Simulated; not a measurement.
## Single-point calculation, with input and output: AlP

AlP (2 atoms in the cell), set up with DFT, PBE, plane waves, PAW, Ueff = 30 eV on P f.

The structure derives from an entry of the Crystallography Open Database.

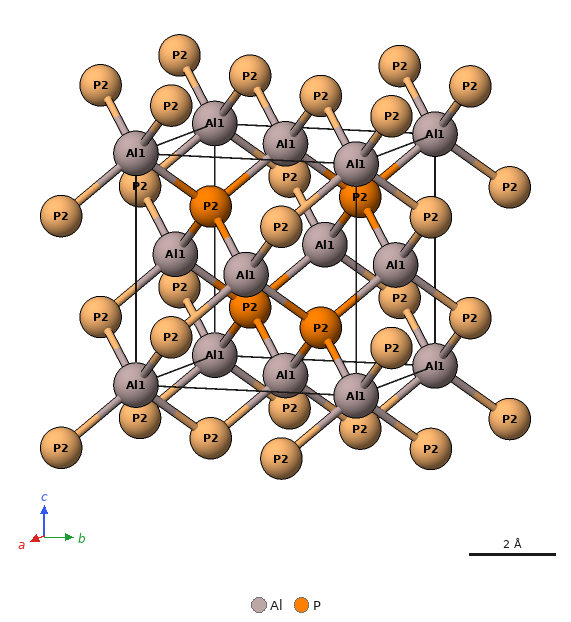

The structure as given in the input (ball-and-stick view of the cell 4 times as large as that of the calculation, set on its symmetry axes, seen slightly off an axis; neighbours outside the cell are drawn fainter; atoms are numbered from 1 in the order of the input). Near neighbours in the crystal (not all of them lie inside the picture): Al has 4 P at 2.38 Å; P has 4 Al at 2.38 Å.

### The input
```yaml
crystal:
  lattice:
    - [0.0, 2.743080554, 2.743080554]
    - [2.743080554, 0.0, 2.743080554]
    - [2.743080554, 2.743080554, 0.0]
  atoms:
    - { symbol: Al, position: [0.0, 0.0, 0.0] }
    - { symbol: P, position: [0.75, 0.75, 0.75] }
basis:
  ecutwfc: 420
kpoints:
  mp_grid: { grid: [8, 8, 8] }
hamiltonian:
  xc: pbe
  hubbard: { sites: [{ species: P, l: f, u_eff: 30.0 }] }
scf:
  occupations: { method: fixed }
  max_iter: 50
output:
  forces: true
  eigenvalues: true
  stress: true
```

Machine: 1 thread of Intel Xeon @ 2.90GHz (Ice Lake), 64 GiB of memory available, shared host.

Launched with:
```bash
dft run input.yaml --threads 1 --pin off --max-ram 3072MiB --backend cpu --events-out ev --progress --plain --runs-dir out
```

### What the program printed
```
Error: inconsistent input (hamiltonian.hubbard.sites[].l, hamiltonian.hubbard.sites[].shell): the file of P doesn't list 4f, and it can't be added: PBE doesn't bind the shell 4f of the free atom, whose level lies at +1.11 eV. Type an atom or ion with it (hamiltonian.pseudopotentials.projection_atoms), take another file or name another shell
```

### What the run reported

| quantity | value |
| --- | --- |
| outcome | refused by the program |
| space group (tolerance 0.01 Å) | F-43m (216) |

### Diagnosis

The input was spoiled on purpose: a U on a shell that isn't there (`hamiltonian.hubbard`). The program refused the input: “inconsistent input (hamiltonian.hubbard.sites[].l, hamiltonian.hubbard.sites[].shell): the file of P doesn't list 4f, and it can't be added: PBE doesn't bind the shell 4f of the free atom, whose level lies at +1.11 eV …”

The run behind this (2 atoms in its input) lasted 0.09 s of wall time on one thread of Intel Xeon Platinum 8375C (Ice Lake). The machine was shared with other jobs. The program was a development build.
